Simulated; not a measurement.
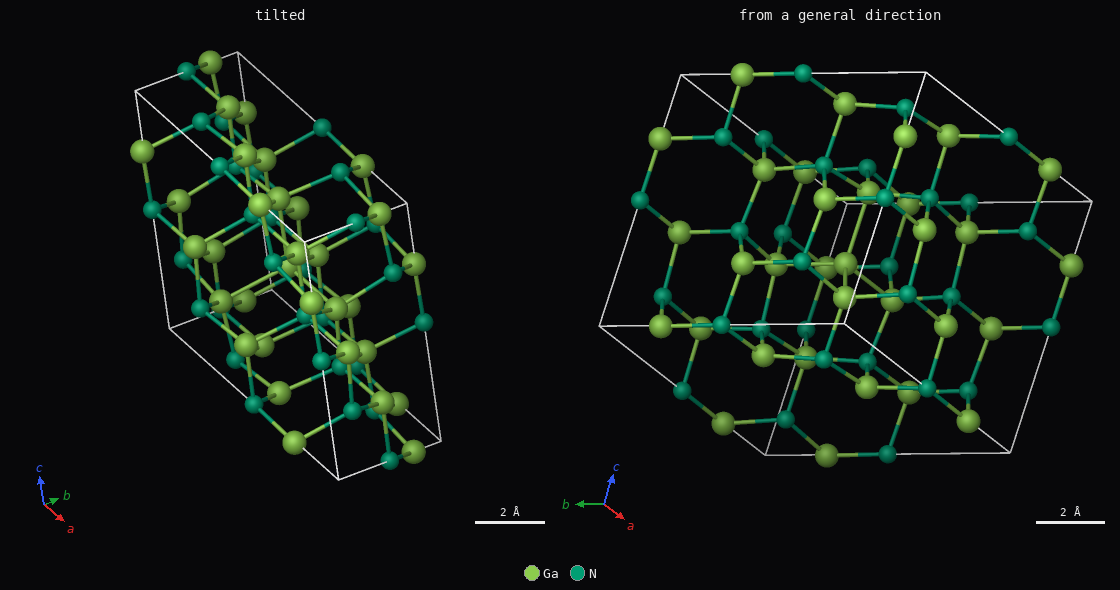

Ball-and-stick representation of a periodic structure, projected slightly off an axis and from a general direction. The lines enclose the supercell; boundary atoms appear with their images. The host is GaN, in a cell of 32 sites, and the cell carries a charge of -1.

What kind of defect was put in?

Answer. Gallium on a nitrogen site (an antisite). It is bonded to four Ga in a tetrahedral arrangement at about 2.2 Å.

Level of theory and settings: unnamed code, DFT PBE, scalar-relativistic, plane waves, PAW, 420 eV cutoff, a 2×2×2 k-point mesh, Gaussian smearing of 0.01 eV, collinear spins.

Does the cell have a net magnetic moment?

Answer. Yes, a net moment of 1.0 μB per cell in this solution, though bands are partly filled on the k-mesh, so it needn't be a moment of the defect.

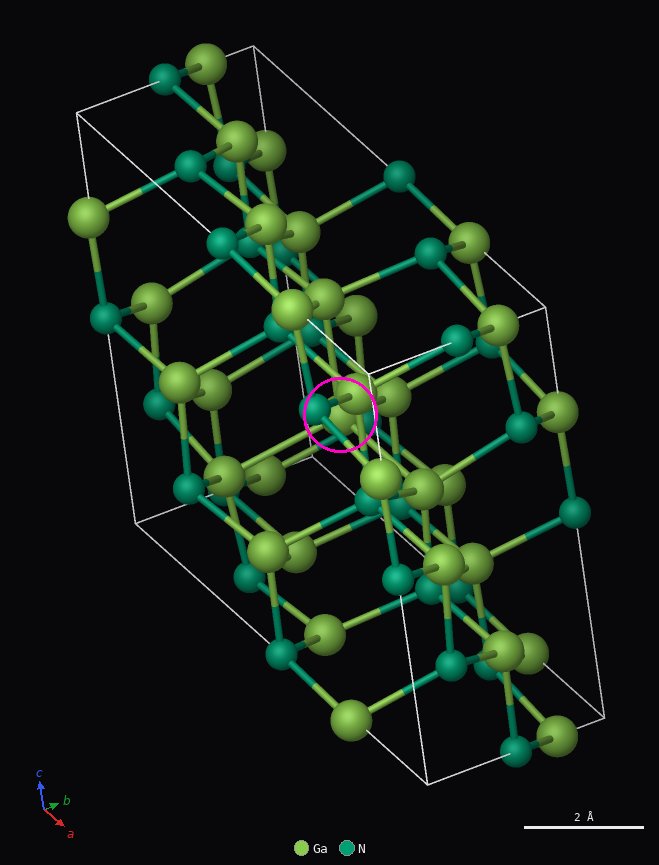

The same cell with a ring at the defect's site.

The atoms were relaxed in the host's cell with DFT PBE, scalar-relativistic, plane waves, PAW.

The PBE relaxation behind this (32 atoms in its input) took 24 s on 4 threads (processor not recorded). The command was `dft run input.yaml --threads 4 --pin off --max-ram 6144MiB --backend cpu --events-out ev --progress --plain --runs-dir out`. The program was a development build.
